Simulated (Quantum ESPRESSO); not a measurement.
# CrSBr (Pmmn) in Quantum ESPRESSO: equation of state

Aim: energy against volume of CrSBr in PBEsol, for its equilibrium volume and stiffness.

All numbers are computed with Quantum ESPRESSO 7.5; they aren't measurements. Logs are shortened: lines on timing, memory, paths and dates and some standing lists are left out, and cuts for length are marked.

## Step 1: The crystal as given

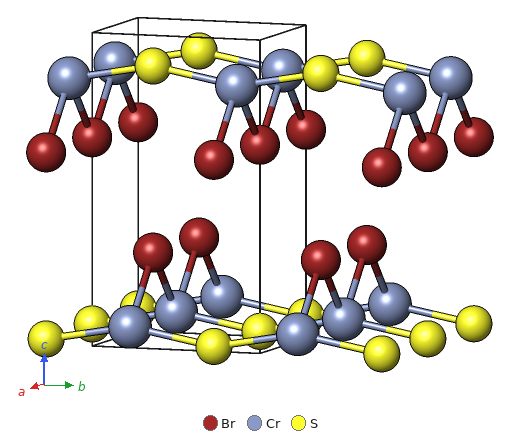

The structure, seen slightly off an axis (bromine red, chromium light blue, sulfur yellow).

The cell is a database's computed one.

## Step 2: Single point, PBEsol, collinear spin, ferromagnetic start, 22.14 Å³/atom

pw.in

```
&CONTROL
  calculation = 'scf'
  prefix = 'pwscf'
  outdir = './tmp'
  pseudo_dir = './pseudo'
  tprnfor = .true.
  tstress = .true.
  disk_io = 'nowf'
/
&SYSTEM
  ibrav = 0
  nat = 6
  ntyp = 3
  ecutwfc = 45
  ecutrho = 360
  nbnd = 40
  occupations = 'smearing'
  smearing = 'fd'
  degauss = 0.00367493
  nspin = 2
  starting_magnetization(1) = 0
  starting_magnetization(2) = 0.2143
  starting_magnetization(3) = 0
/
&ELECTRONS
  conv_thr = 1.2d-09
  electron_maxstep = 120
  mixing_beta = 0.3
/
ATOMIC_SPECIES
Br    79.9040 br_pbesol_v1.4.uspp.F.UPF
Cr    51.9961 cr_pbesol_v1.5.uspp.F.UPF
S     32.0600 s_pbesol_v1.4.uspp.F.UPF
CELL_PARAMETERS angstrom
   3.4681816533    0.0000000000    0.0000000000
   0.0000000000    4.6583941646    0.0000000000
   0.0000000000    0.0000000000    8.2226872820
ATOMIC_POSITIONS crystal
Br     0.5000000000    0.5000000000    0.3340421400
Br     0.0000000000    0.0000000000    0.6659578600
Cr     0.0000000000    0.5000000000    0.1212566000
Cr     0.5000000000    0.0000000000    0.8787434000
S      0.0000000000    0.0000000000    0.0704985700
S      0.5000000000    0.5000000000    0.9295014300
K_POINTS automatic
8 6 3 0 0 0
```

Potentials or basis: GBRV 1.5 PBEsol.

Launch:

```sh
OMP_NUM_THREADS=1 mpirun -n 2 pw.x -nk 2 -in pw.in > pw.out
```

pw.out:

```text
This program is part of the open-source Quantum ESPRESSO suite
     for quantum simulation of materials; please cite
[... 13 lines left out ...]
     --------------------
     sticks:   dense  smooth     PW     G-vecs:    dense   smooth      PW
     Sum        1655     819    247               103475    36525    5967

     Using Slab Decomposition

     bravais-lattice index     =            0
     lattice parameter (alat)  =       6.5539  a.u.
     unit-cell volume          =     896.4962 (a.u.)^3
     number of atoms/cell      =            6
     number of atomic types    =            3
     number of electrons       =        54.00
     number of Kohn-Sham states=           40
     kinetic-energy cutoff     =      45.0000  Ry
     charge density cutoff     =     360.0000  Ry
     scf convergence threshold =      1.2E-09
     mixing beta               =       0.3000
     number of iterations used =            8  plain     mixing
     Exchange-correlation= SLA  PW   PSX  PSC
                           (   1   4  10   8   0   0   0)

     celldm(1)=   6.553913  celldm(2)=   0.000000  celldm(3)=   0.000000
     celldm(4)=   0.000000  celldm(5)=   0.000000  celldm(6)=   0.000000

     crystal axes: (cart. coord. in units of alat)
               a(1) = (   1.000000   0.000000   0.000000 )
               a(2) = (   0.000000   1.343181   0.000000 )
               a(3) = (   0.000000   0.000000   2.370893 )

     reciprocal axes: (cart. coord. in units 2 pi/alat)
               b(1) = (  1.000000  0.000000  0.000000 )
               b(2) = (  0.000000  0.744502  0.000000 )
               b(3) = (  0.000000  0.000000  0.421782 )

     PseudoPot. # 1 for Br read from file:
     br_pbesol_v1.4.uspp.F.UPF
     Pseudo is Ultrasoft + core correction, Zval =  7.0
     Generated by new atomic code, or converted to UPF format
     Using radial grid of  879 points,  6 beta functions with:
                l(1) =   0
                l(2) =   0
                l(3) =   1
                l(4) =   1
                l(5) =   2
                l(6) =   2
     Q(r) pseudized with  8 coefficients,  rinner =    1.200   1.200   1.200
                                                       1.200   1.200

     PseudoPot. # 2 for Cr read from file:
     cr_pbesol_v1.5.uspp.F.UPF
     Pseudo is Ultrasoft + core correction, Zval = 14.0
     Generated by new atomic code, or converted to UPF format
     Using radial grid of  857 points,  6 beta functions with:
                l(1) =   0
                l(2) =   0
                l(3) =   1
                l(4) =   1
                l(5) =   2
                l(6) =   2
     Q(r) pseudized with  8 coefficients,  rinner =    0.950   0.950   0.950
                                                       0.950   0.950

     PseudoPot. # 3 for S  read from file:
     s_pbesol_v1.4.uspp.F.UPF
     Pseudo is Ultrasoft + core correction, Zval =  6.0
     Generated by new atomic code, or converted to UPF format
     Using radial grid of  907 points,  6 beta functions with:
                l(1) =   0
                l(2) =   0
                l(3) =   1
                l(4) =   1
                l(5) =   2
                l(6) =   2
     Q(r) pseudized with  8 coefficients,  rinner =    1.300   1.300   1.300
                                                       1.300   1.300

     atomic species   valence    mass     pseudopotential
     Br                7.00    79.90400     Br( 1.00)
     Cr               14.00    51.99610     Cr( 1.00)
     S                 6.00    32.06000     S ( 1.00)

     Starting magnetic structure
     atomic species   magnetization
     Br              0.000
     Cr              0.214
     S               0.000

      8 Sym. Ops., with inversion, found ( 4 have fractional translation)

   Cartesian axes

     site n.     atom                  positions (alat units)
         1        Br     tau(   1) = (   0.5000000   0.6715903   0.7919781  )
         2        Br     tau(   2) = (   0.0000000   0.0000000   1.5789148  )
         3        Cr     tau(   3) = (   0.0000000   0.6715903   0.2874864  )
         4        Cr     tau(   4) = (   0.5000000   0.0000000   2.0834065  )
         5        S      tau(   5) = (   0.0000000   0.0000000   0.1671446  )
         6        S      tau(   6) = (   0.5000000   0.6715903   2.2037483  )

     number of k points=    40  Fermi-Dirac smearing, width (Ry)=  0.0037
                       cart. coord. in units 2pi/alat
        k(    1) = (   0.0000000   0.0000000   0.0000000), wk =   0.0069444
        k(    2) = (   0.0000000   0.0000000   0.1405940), wk =   0.0138889
        k(    3) = (   0.0000000   0.1240836   0.0000000), wk =   0.0138889
        k(    4) = (   0.0000000   0.1240836   0.1405940), wk =   0.0277778
        k(    5) = (   0.0000000   0.2481672   0.0000000), wk =   0.0138889
        k(    6) = (   0.0000000   0.2481672   0.1405940), wk =   0.0277778
[... 32 lines left out ...]
        k(   39) = (  -0.5000000  -0.3722508   0.0000000), wk =   0.0069444
        k(   40) = (  -0.5000000  -0.3722508   0.1405940), wk =   0.0138889

     Dense  grid:   103475 G-vectors     FFT dimensions: (  40,  54,  96)

     Smooth grid:    36525 G-vectors     FFT dimensions: (  30,  40,  72)

     Check: negative core charge=   -0.000003
     Generating pointlists ...
     new r_m :   0.2930 (alat units)  1.9203 (a.u.) for type    1
     new r_m :   0.2788 (alat units)  1.8270 (a.u.) for type    2
     new r_m :   0.2788 (alat units)  1.8270 (a.u.) for type    3

     Initial potential from superposition of free atoms

     starting charge      51.9999, renormalised to      54.0000

     negative rho (up, down):  1.321E-03 8.460E-04
     Starting wfcs are   36 randomized atomic wfcs +    4 random wfcs

     Self-consistent Calculation

     iteration #  1     ecut=    45.00 Ry     beta= 0.30
     Davidson diagonalization with overlap
     ethr =  1.00E-02,  avg # of iterations =  5.7

     negative rho (up, down):  6.419E-04 2.062E-03

     total energy              =    -479.90363501 Ry
     estimated scf accuracy    <       1.15333440 Ry

     total magnetization       =     5.88 Bohr mag/cell
     absolute magnetization    =     6.06 Bohr mag/cell
[... 31 lines left out ...]
     total energy              =    -480.14791642 Ry
     estimated scf accuracy    <       0.01507197 Ry

     total magnetization       =     6.00 Bohr mag/cell
     absolute magnetization    =     6.47 Bohr mag/cell

     iteration #  5     ecut=    45.00 Ry     beta= 0.30
     Davidson diagonalization with overlap
     c_bands:  1 eigenvalues not converged
     ethr =  2.79E-05,  avg # of iterations =  5.0

     negative rho (up, down):  0.000E+00 5.963E-03

     total energy              =    -480.15159104 Ry
     estimated scf accuracy    <       0.00247941 Ry

     total magnetization       =     6.00 Bohr mag/cell
     absolute magnetization    =     6.50 Bohr mag/cell

     iteration #  6     ecut=    45.00 Ry     beta= 0.30
     Davidson diagonalization with overlap
     ethr =  4.59E-06,  avg # of iterations =  9.0
[... 81 lines left out ...]
     iteration # 13     ecut=    45.00 Ry     beta= 0.30
     Davidson diagonalization with overlap
     ethr =  9.36E-12,  avg # of iterations =  5.5

     negative rho (up, down):  0.000E+00 6.222E-03

     Magnetic moment per site  (integrated on atomic sphere of radius R)
     atom   1 (R=0.293)  charge=  4.6164  magn=  0.0193
     atom   2 (R=0.293)  charge=  4.6164  magn=  0.0193
     atom   3 (R=0.279)  charge= 11.8030  magn=  2.6461
     atom   4 (R=0.279)  charge= 11.8030  magn=  2.6461
     atom   5 (R=0.279)  charge=  3.9834  magn= -0.0818
     atom   6 (R=0.279)  charge=  3.9834  magn= -0.0818

     End of self-consistent calculation

 ------ SPIN UP ------------

          k = 0.0000 0.0000 0.0000 (  4555 PWs)   bands (ev):

   -66.2543 -66.2525 -37.7538 -37.7395 -37.7297 -37.7191 -37.6869 -37.6802
    -9.0454  -8.6641  -7.6217  -5.8585   0.4811   0.9787   1.6191   2.3124
     2.9793   3.1519   3.2883   3.3135   3.9886   4.6371   4.6696   4.9452
     5.1930   5.2938   5.3332   5.5836   6.1375   6.2533   6.8452   6.8503
     8.2462   8.3827  11.0646  11.1751  12.9297  13.6528  13.7165  14.2469

          k = 0.0000 0.0000 0.1406 (  4547 PWs)   bands (ev):
[... 289 lines left out ...]
   -66.2522 -66.2522 -37.7469 -37.7469 -37.7214 -37.7214 -37.7046 -37.7046
    -8.3078  -8.3078  -6.3178  -6.3178   0.1133   0.1133   1.6177   1.6177
     2.0923   2.0923   2.8530   2.8530   3.2637   3.2637   4.1422   4.1422
     5.1444   5.1444   5.5417   5.5417   5.7804   5.7804   8.2097   8.2097
     8.4655   8.4655  12.4366  12.4366  13.1342  13.1342  14.1470  14.1470

          k =-0.5000-0.3723 0.0000 (  4572 PWs)   bands (ev):

   -66.2522 -66.2522 -37.7475 -37.7475 -37.7210 -37.7210 -37.7047 -37.7047
    -8.3016  -8.3016  -6.2404  -6.2404  -0.1825  -0.1825   1.7217   1.7217
     2.4379   2.4379   2.5440   2.5440   2.9998   2.9998   3.9602   3.9602
     5.2840   5.2840   5.5563   5.5563   5.8743   5.8743   8.4235   8.4235
     8.8702   8.8702  11.9397  11.9397  13.2708  13.2708  14.5734  14.5737

          k =-0.5000-0.3723 0.1406 (  4568 PWs)   bands (ev):

   -66.2522 -66.2522 -37.7475 -37.7475 -37.7210 -37.7210 -37.7047 -37.7047
    -8.3014  -8.3014  -6.2410  -6.2410  -0.1681  -0.1681   1.6620   1.6620
     2.5154   2.5154   2.5304   2.5304   2.9210   2.9210   4.0967   4.0967
     5.2738   5.2738   5.5453   5.5453   5.8329   5.8329   8.3333   8.3333
     8.7934   8.7934  12.4740  12.4740  13.1195  13.1195  14.3049  14.3049

 ------ SPIN DOWN ----------

          k = 0.0000 0.0000 0.0000 (  4555 PWs)   bands (ev):

   -63.2123 -63.2101 -34.7693 -34.7675 -34.7545 -34.7518 -34.6753 -34.6671
    -8.9741  -8.6060  -7.5832  -5.8788   0.8306   1.4245   2.0690   2.9419
     3.4850   3.5865   3.6560   3.6631   4.1421   5.0437   5.6165   5.6851
     7.2961   7.3822   7.5312   8.3531   8.4268   8.5410   8.5792   8.6867
     9.5134   9.5756  11.4756  11.5061  13.7146  14.0008  14.1039  14.6259

          k = 0.0000 0.0000 0.1406 (  4547 PWs)   bands (ev):
[... 289 lines left out ...]
   -63.2098 -63.2098 -34.7609 -34.7609 -34.7564 -34.7564 -34.6978 -34.6978
    -8.2620  -8.2620  -6.3228  -6.3228   0.5132   0.5132   1.8379   1.8379
     2.5460   2.5460   3.3166   3.3166   3.7104   3.7104   4.4348   4.4348
     7.6315   7.6315   8.3897   8.3897   8.5583   8.5583   9.6996   9.6996
     9.9866   9.9866  13.0104  13.0104  13.5756  13.5756  14.4623  14.4623

          k =-0.5000-0.3723 0.0000 (  4572 PWs)   bands (ev):

   -63.2098 -63.2098 -34.7616 -34.7616 -34.7563 -34.7563 -34.6977 -34.6977
    -8.2560  -8.2560  -6.2538  -6.2538   0.2237   0.2237   1.9817   1.9817
     2.6616   2.6616   3.1653   3.1653   3.5659   3.5659   4.2750   4.2750
     7.9374   7.9374   8.5022   8.5022   8.5756   8.5756   9.9757   9.9757
    10.1410  10.1410  12.2155  12.2155  13.7450  13.7450  15.0021  15.0028

          k =-0.5000-0.3723 0.1406 (  4568 PWs)   bands (ev):

   -63.2098 -63.2098 -34.7616 -34.7616 -34.7563 -34.7563 -34.6977 -34.6977
    -8.2558  -8.2558  -6.2545  -6.2545   0.2408   0.2408   1.9112   1.9112
     2.7418   2.7418   3.1851   3.1851   3.4660   3.4660   4.3551   4.3551
     7.9068   7.9068   8.4431   8.4431   8.5759   8.5759   9.9425   9.9425
    10.0721  10.0721  12.7453  12.7453  13.7281  13.7281  14.6188  14.6188

     the Fermi energy is     6.5553 ev

!    total energy              =    -480.15239987 Ry
     estimated scf accuracy    <          1.2E-09 Ry
     smearing contrib. (-TS)   =      -0.00007108 Ry
     internal energy E=F+TS    =    -480.15232879 Ry

     The total energy is F=E-TS. E is the sum of the following terms:
     one-electron contribution =    -390.84810958 Ry
     hartree contribution      =     211.98264198 Ry
     xc contribution           =    -100.86211802 Ry
     ewald contribution        =    -200.42474318 Ry

     total magnetization       =     6.00 Bohr mag/cell
     absolute magnetization    =     6.55 Bohr mag/cell

     convergence has been achieved in  13 iterations

     negative rho (up, down):  0.000E+00 6.222E-03

     Forces acting on atoms (cartesian axes, Ry/au):

     atom    1 type  1   force =     0.00000000    0.00000000    0.01116038
     atom    2 type  1   force =     0.00000000    0.00000000   -0.01116038
     atom    3 type  2   force =     0.00000000    0.00000000   -0.00106018
     atom    4 type  2   force =     0.00000000    0.00000000    0.00106018
     atom    5 type  3   force =     0.00000000    0.00000000    0.00117736
     atom    6 type  3   force =     0.00000000    0.00000000   -0.00117736

     Total force =     0.015941     Total SCF correction =     0.000055

     Computing stress (Cartesian axis) and pressure

     negative rho (up, down):  0.000E+00 6.222E-03
          total   stress  (Ry/bohr**3)                   (kbar)     P=       14.33
   0.00011722   0.00000000   0.00000000           17.24        0.00        0.00
   0.00000000   0.00004427   0.00000000            0.00        6.51        0.00
   0.00000000   0.00000000   0.00013066            0.00        0.00       19.22

=------------------------------------------------------------------------------=
   JOB DONE.
=------------------------------------------------------------------------------=
```

Run time: 4.1 min. Hardware: 2 MPI ranks of Arm Neoverse V1, shared host; peak memory 0.76 GiB.

Results:

```
Free energy                                           : -6532.8062 eV
Pressure                                              : 1.4 GPa
Largest force                                         : 0.287 eV/Å
Band gap on the k mesh                                : 0.30 eV, direct
Net moment                                            : 6.00 μB per cell
Absolute moment                                       : 6.55 μB per cell
Site moments                                          : Br +0.02; Cr +2.65; S -0.08 μB
Valence electrons inside the program's atomic spheres : Br 4.62; Cr 11.80; S 3.98
```

Caveat: an odd mesh through Γ misses points on the zone boundary, where band edges often lie; only a ferromagnetic start was run, and an antiferromagnetic order may lie lower in energy.

(Continued in part 2 of 2.)
